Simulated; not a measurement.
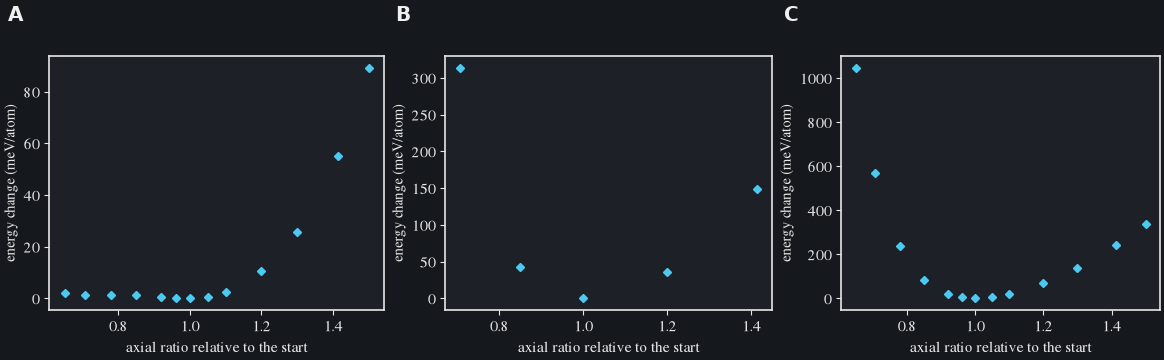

Each panel shows the energy change against relative axial ratio for one of these solids: CsHgBr₃, Pm-3m (No. 221), 38.4 Å³/atom, path tetragonal; KCl, Fm-3m (No. 225), 31.4 Å³/atom, path tetragonal; Li, Fm-3m (No. 225), 21.4 Å³/atom, path tetragonal.

Calculation: deformation of a crystal at fixed volume, lengths along the axis scaled against those across it, fractional coordinates fixed, by plane-wave density functional theory with PAW datasets, free energies less that of the undisturbed cell, pressure positive in compression; scalar-relativistic. Level: r2SCAN, no spin polarisation.

> Match the panels to the solids.

A is Li (energy change from 0.00 meV/atom to 89.36 meV/atom); B is CsHgBr₃ (energy change from 0 meV/atom to 314 meV/atom); C is KCl (energy change from 0 meV/atom to 1048 meV/atom).

For CsHgBr₃, limits of the calculation: reference crystal is not relaxed.

For KCl, limits of the calculation: reference crystal is not relaxed.

For Li, limits of the calculation: reference crystal is not relaxed.

Time and hardware: 31 of the runs behind this (r2SCAN single point) needed 5.7 s to 1.8 min of wall time each (median 11 s), on one thread of Arm Neoverse V1 or Arm Neoverse V2. The hosts were shared, so the times are rough. The program was a development build.
